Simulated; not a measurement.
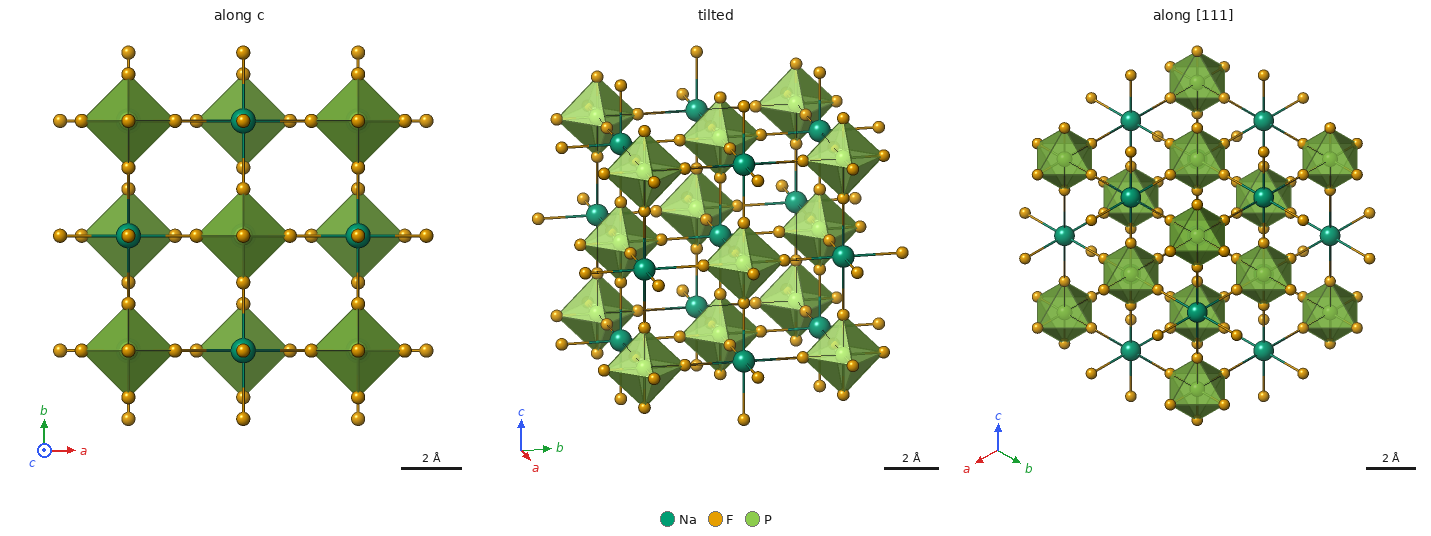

Crystal structure, polyhedral style, seen along the c axis, slightly off an axis and along [111]. One conventional unit cell is framed, with atoms on its boundary repeated. Some atoms of the next cells are drawn as well.

The box has a = 7.669 Å, b = 7.669 Å, c = 7.669 Å, α = 90.00°, β = 90.00°, γ = 90.00°.

Counted as bonded: F–Na up to 2.87 Å, F–P up to 1.90 Å (cut-off distances).

The composition is NaPF6.

**To which lattice type does it belong?**

Face-centred cubic.

**Which atoms are bonded to P?**

Six F in an octahedral arrangement at about 1.6 Å.

**What are the neighbours of Na?**

Each Na has six F in an octahedral arrangement at about 2.3 Å.

**What kind of network do the bonds form?**

With all bonds counted the structure is a three-dimensional framework. Leaving out the bonds to Na, what remains is separate PF6 groups.

**Identify the polyhedra and their connectivity.**

The polyhedra are PF6 octahedra; they share no atoms with one another.

The model is a structure as deposited in the Crystallography Open Database, scaled to 102.2 % of the listed volume; its atoms and cell weren't optimised. A calculation with the program used it as input.

At this level of theory the cell isn't at rest (compressed, at 11 GPa and force components up to 2.6 eV/Å), so its distances can differ from those at equilibrium, the more so the softer the solid.

Cost: the run behind this (8 atoms in its input) took 48 s of wall time on 2 threads (processor not recorded). The program was a development build.
